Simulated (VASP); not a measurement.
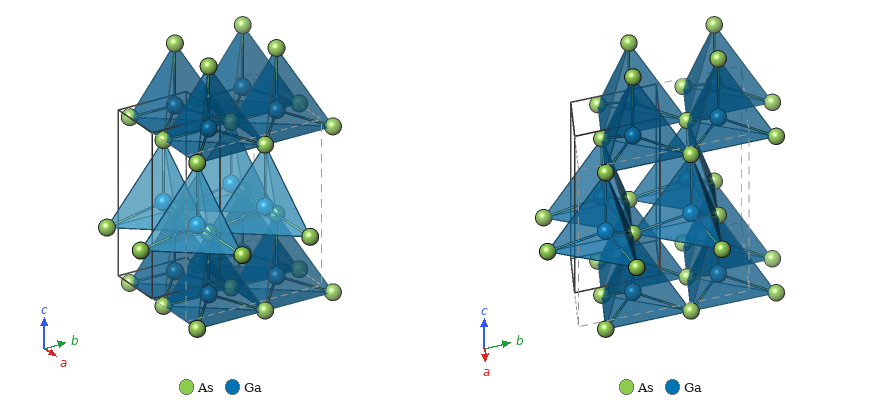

Polyhedra are drawn about Ga (bonds: As–Ga below 2.7 Å); other atoms are plain spheres. Two views of the same piece.

System GaAs (space group P6_3mc, No. 186); source of the atomic positions: the end point of a relaxation with VASP Kohn-Sham DFT of a periodic cell, LDA, VASP PAW LDA potentials, recommended (VASP).

Sharing among the drawn polyhedra:

```
site         polyhedron  corner-sharing neighbours  edge-sharing  face-sharing   bond (Å)
  Ga  GaAs4 tetrahedron                         12             0             0  2.43–2.44
```

They form a three-dimensional framework of corner-sharing tetrahedra.

The LDA cell relaxation behind this (4 atoms in its input) took 2.1 min on one MPI rank of AMD EPYC 9R45 (Zen 5). Command: `mpirun -np 1 vasp_std > vasp.out`. The host was shared with other jobs, which can slow a run.
